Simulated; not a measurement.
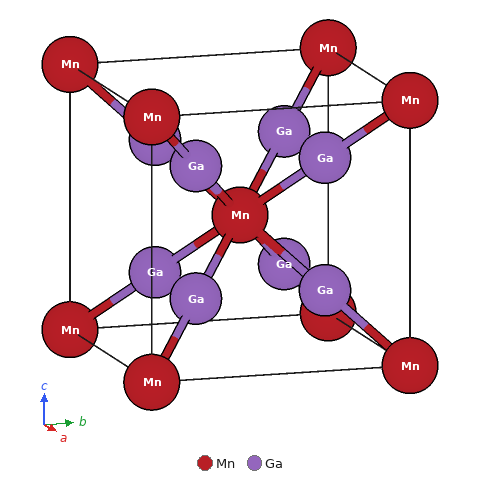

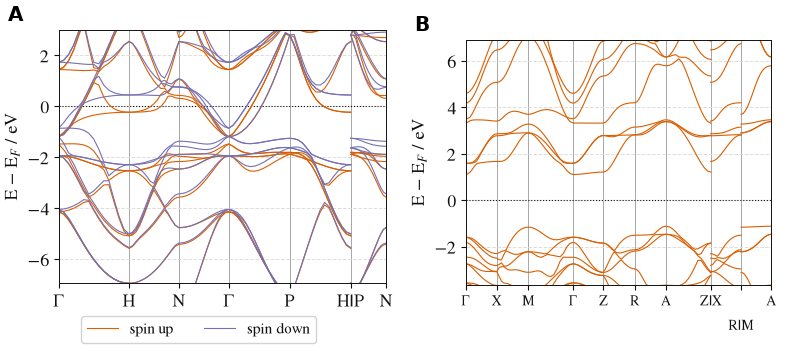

The first picture shows a structure, the second two computed band structures of different materials (energies from the Fermi level, put mid-gap where there is a gap). The structure was calculated with DFT PBEsol, scalar-relativistic, plane waves, PAW, spin-polarised.

Which plot belongs to the structure shown?

Answer. A. The structure is MnGa₄, space group Im-3m, 5 atoms in the cell, and the calculation gives a metal. The other plot: B is BaTiO₃, space group P4mm, 5 atoms in the cell (r2SCAN, gap 2.2 eV).

Of two timed runs behind this, the shorter needed 38 s of wall time and the longer 2.5 min, on 1 to 2 threads of AMD EPYC 7R43 (Zen 3) or Intel Xeon 6975P-C (Granite Rapids). Shared hosts; development build.
